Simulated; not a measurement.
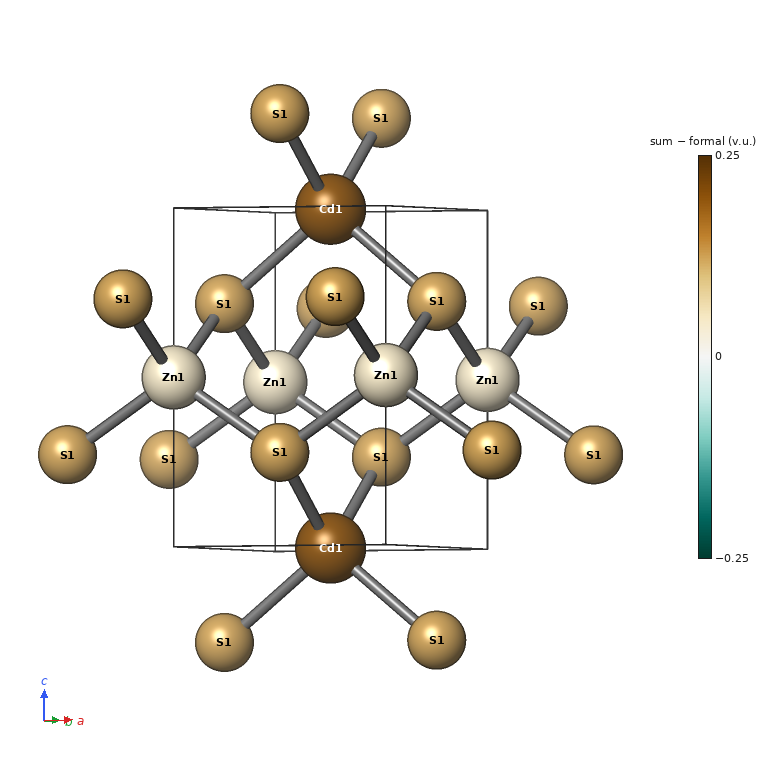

Atoms of ZnCdS₂ (P-4m2) coloured by their computed bond-valence sum less the size of their formal valence (view from a free direction).

Bond valence s = exp((R0 − d)/b), R0 fitted to published crystal structures with b = 0.37 Å; R0 in Å: Zn2+–S 2.088; Cd2+–S 2.282.

Origin of the cell: the end point of a relaxation with DFT PBEsol, scalar-relativistic, plane waves, PAW.

```xyz
4
Lattice="3.9270 0.0000 0.0000 0.0000 3.9270 0.0000 0.0000 0.0000 5.6555" Properties=species:S:1:pos:R:3 pbc="T T T"
Zn    0.0000    0.0000    2.8278
Cd    1.9635    1.9635    0.0000
S     1.9635    0.0000    1.5573
S     0.0000    1.9635    4.0983
```

Site labels: Zn1 at 0.000, 0.000, 0.500; Cd1 at 0.500, 0.500, 0.000; S1 at 0.500, 0.000, 0.275.

Q: Which site departs most from its formal valence?

A: Cd1, whose sum is 2.20 against 2: it is overbonded, its bonds being short for the ion.

Q: Give the sums of all sites.

A:
```
site              x, y, z  formal valence  bond-valence sum  difference
 Zn1  0.000, 0.000, 0.500              +2              2.04        0.04
 Cd1  0.500, 0.500, 0.000              +2              2.20        0.20
  S1  0.500, 0.000, 0.275              −2              2.12        0.12
```

Q: Is the structure strained by this measure?

A: The global instability index (root mean square of the differences over all atoms) is 0.14 v.u.: moderate strain, common in real structures.

The PBEsol cell relaxation behind this (4 atoms in its input) took 17 s (wall time) on 4 threads (processor not recorded). Command: `dft run input.yaml --threads 4 --pin off --max-ram 9216MiB --backend cpu --events-out ev --progress --plain --runs-dir out`. The program was a development build.
